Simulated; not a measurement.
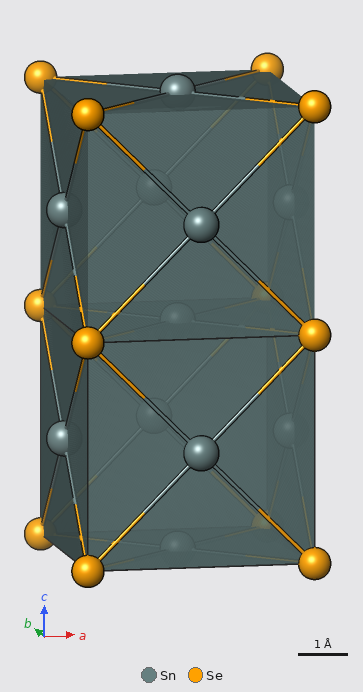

Reference structure: a symmetric starting cell of Sn3Se. The picture is a polyhedral view of the cell of the calculation, repeated 1 × 1 × 2 with one cell outlined, seen slightly off an axis.

All numbers below come from DFT PBEsol, scalar-relativistic, plane waves, PAW. (plane-wave cutoff 420 eV; k-point mesh 10 × 10 × 10; occupations gaussian; smearing width 0.1 eV; no spin polarisation)

Change: All lengths are scaled by +4.3 % (volume +13.5 %), the atoms keeping their fractional coordinates. No relaxation follows. The starting cell wasn't computed here and needn't be at equilibrium, so the pressure needn't be due to the change alone.

What is the effect?

Answer. The pressure is −6.7 GPa (not all of it need come from the change, since the unchanged cell can be under pressure at this level too). All forces vanish by symmetry. Some distances before and after: Se–Sn 3.353 → 3.498 Å. The space group stays Pm-3m (No. 221).

Drawn alike, the variant:

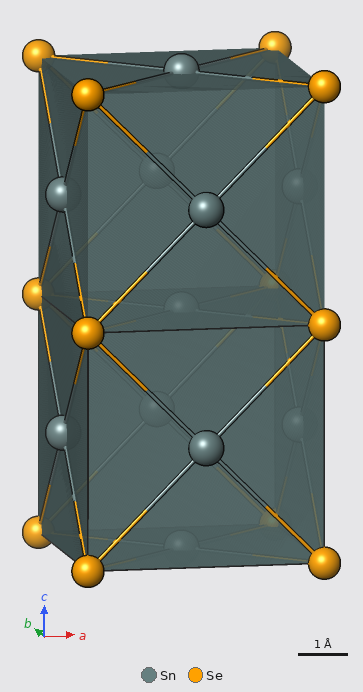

Run time: the PBEsol single point behind this (4 atoms in its input) took 34 s on one thread (processor not recorded). Command: `dft run input.yaml --threads 1 --pin off --max-ram 1331MiB --backend cpu --events-out ev --progress --plain --runs-dir out`. The program was a development build.
